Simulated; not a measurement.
System: SnS (slab).

```
CELL_PARAMETERS angstrom
4.05837 0.00000 0.00000
0.00000 4.05837 0.00000
0.00000 0.00000 23.60911
ATOMIC_POSITIONS crystal
Sn 0.00000 0.00000 0.31308
S 0.50000 0.50000 0.32239
Sn 0.50000 0.50000 0.43167
S 0.00000 0.00000 0.42214
Sn 0.00000 0.00000 0.56830
S 0.50000 0.50000 0.57788
Sn 0.50000 0.50000 0.68693
S 0.00000 0.00000 0.67761
```

All numbers below come from DFT PBEsol, scalar-relativistic, plane waves, PAW.

Predict the valence pseudo-density and electron localisation function between the atoms.

Answer. Sn–S (2.57 Å): the density is about 0.43 e/Å³ at the midpoint; the ELF peaks at about 0.85 in the valence shell of S, 0.8 Å from its nucleus, and is about 0.50 at the midpoint.

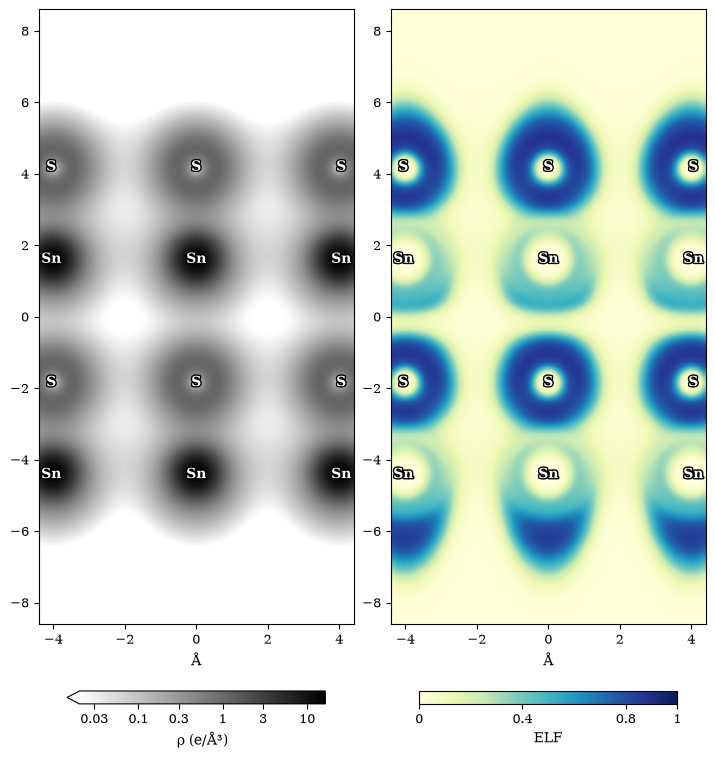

Computed valence pseudo-density and electron localisation function on the (010) plane of the calculation cell, a cut from vacuum to vacuum, in this order. 

The density is the valence pseudo-density of a PAW calculation; it isn't the true density close to the nuclei.

Timing: the PBEsol relaxation behind this (8 atoms in its input) took 1.8 min on one thread (processor not recorded). The command was `dft run input.yaml --threads 1 --pin off --max-ram 3072MiB --backend cpu --events-out ev --progress --plain --runs-dir out`. The program was a development build.
